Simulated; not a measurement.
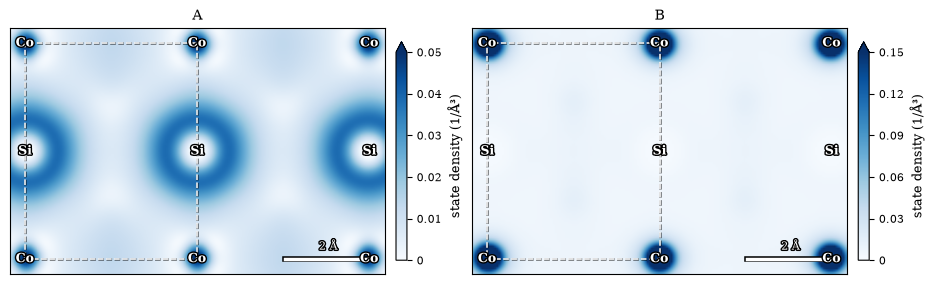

Co₃Si: densities of the states in two energy windows, on the (11̄0) plane of the conventional cell.

Space group P6_3/mmc; the calculation finds a residual pressure of about −4 GPa at this fixed cell; computed without spin polarisation. The cell comes from a database of computed structures, not from a measurement.

Level of theory: DFT PBE, scalar-relativistic, plane waves, PAW.

Core electrons are frozen (PAW), so the fields are smoothed inside the atomic spheres.

**The windows, about the Fermi level, are −11.9 to −8.1 eV and −5.0 to −2.5 eV. Which panel shows which?**

Panel A: −11.9 to −8.1 eV, a separate group of bands, mainly Si 3s (55 %), Co 4s (30 %) and Co 3d (10 %).
Panel B: −5.0 to −2.5 eV, the middle third of the occupied valence band, mainly Co 3d (80 %) and Si 3p (15 %).
The characters are Löwdin shares on a minimal set of atomic orbitals.

The run took 18 s on 2 threads of Intel(R) Xeon(R) Platinum 8259CL CPU @ 2.50GHz (Skylake/Cascade Lake), with other jobs on the host, peak memory 0.7 GiB.
